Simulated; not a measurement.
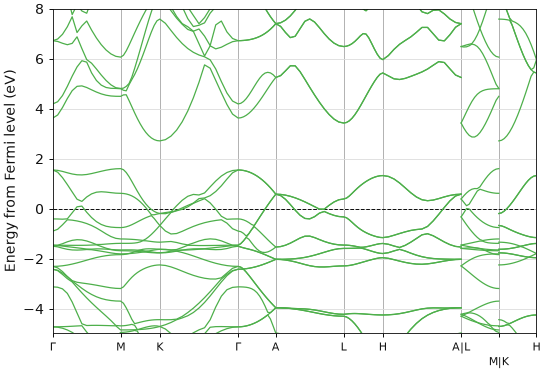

Band structure. Energies are counted from the Fermi level.

Which system does the plot belong to?
A. IrO$_{2}$, space group Pa-3 (No. 205), 12 atoms in the cell (cubic a = 4.903 Å); PBE
B. cubic perovskite-type SrNbO$_{3}$, space group Pm-3m (No. 221), 5 atoms in the cell (cubic a = 4.070 Å); PBEsol+U
C. zincblende MnS, space group F-43m (No. 216), 2 atoms in the primitive cell (cubic a = 4.947 Å); LDA
D. NiAs-type NiS, space group P6_3/mmc (No. 194), 4 atoms in the cell (a = 3.425 Å, c = 5.340 Å (hexagonal axes)); LDA

D. A metal: bands cross the Fermi level along this path. At H the nearest levels lie 1.15 eV below and 1.33 eV above the Fermi level. A hexagonal (primitive) lattice: the path Γ–M–K–Γ–A–L–H–A|L–M|K–H runs through the special points of its Brillouin zone.

Level of theory: LDA, built-in PAW, collinear spin, ferromagnetic start that ends with little or no moment, no spin-orbit coupling, 9×9×5 k mesh, 420 eV cutoff, Fermi-Dirac smearing of 0.05 eV.

The PAW data sets were made with another functional. The cell is at −13 GPa in this functional. Bands are joined in order of energy, so crossings between the computed points show as kinks or gaps.

Timing: 4 timed runs behind this (inputs of 2 to 12 atoms) took 7.5 to 25 s of wall time each, on 1 to 4 threads of various Arm Neoverse and Intel Xeon processors. Among them: PBE band structure (12 atoms), 7.5 s on 4 threads; LDA band structure (2 runs, 2 to 4 atoms), 9.4 to 25 s each on one thread. This isn't a like-for-like benchmark. The hosts were shared, so the times are rough. The program was a development build.
